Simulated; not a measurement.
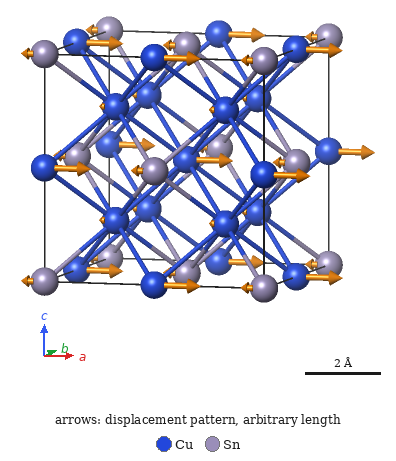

The lowest optical mode of solid Cu3Sn, space group Fm-3m (No. 225), at the zone centre. The orange arrows give the relative displacements of the atoms. A ball-and-stick model of the conventional cell (4 times the calculation's cell), seen slightly off an axis. Lengths and directions refer to the drawn axes.

Method: DFT PBE, scalar-relativistic, plane waves, PAW.

The input:
```yaml
crystal:
  lattice:
    - [0.0, 3.0845756438, 3.0845756438]
    - [3.0845756438, 0.0, 3.0845756438]
    - [3.0845756438, 3.0845756438, 0.0]
  atoms:
    - { symbol: Cu, position: [0.5, 0.5, 0.5] }
    - { symbol: Cu, position: [0.75, 0.75, 0.75] }
    - { symbol: Cu, position: [0.25, 0.25, 0.25] }
    - { symbol: Sn, position: [0.0, 0.0, 0.0] }
basis:
  ecutwfc: 420
kpoints:
  mp_grid: { grid: [14, 14, 14] }
hamiltonian:
  xc: pbe
scf:
  occupations: { method: fermi_dirac, width: 0.15 }
output:
  eigenvalues: true
phonons:
  method: dfpt
  eigenvectors: true
```

Command:
```bash
dft run input.yaml --threads 1 --pin off --max-ram 2560MiB --backend cpu --events-out ev --progress --plain --runs-dir out
```

The frequencies depend somewhat on the k-mesh and the smearing.

Question: Is the structure stable against all modes at this point?

Answer: Yes: this softest mode has a real frequency, and so have all others here. That speaks for this wave vector alone: the rest of the zone isn't judged here. This is the T₁u mode (triply degenerate; one member of the set is drawn) at 112 cm⁻¹, the lowest optical level, infrared-active by symmetry. The Cu (4b) sublattice moves against the Sn and Cu (8c) sublattices, along a; the kinetic energy is shared as Cu 82 %, Sn 18 %. In this calculation the crystal has no gap, so free carriers would screen its infrared response.

Cost: the PBE phonon run behind this needed 2.4 min (wall time) on one thread of Intel Xeon 6975P-C (Granite Rapids), with a peak memory of 1.9 GiB. The host was shared, so the time is rough. The program was a development build.
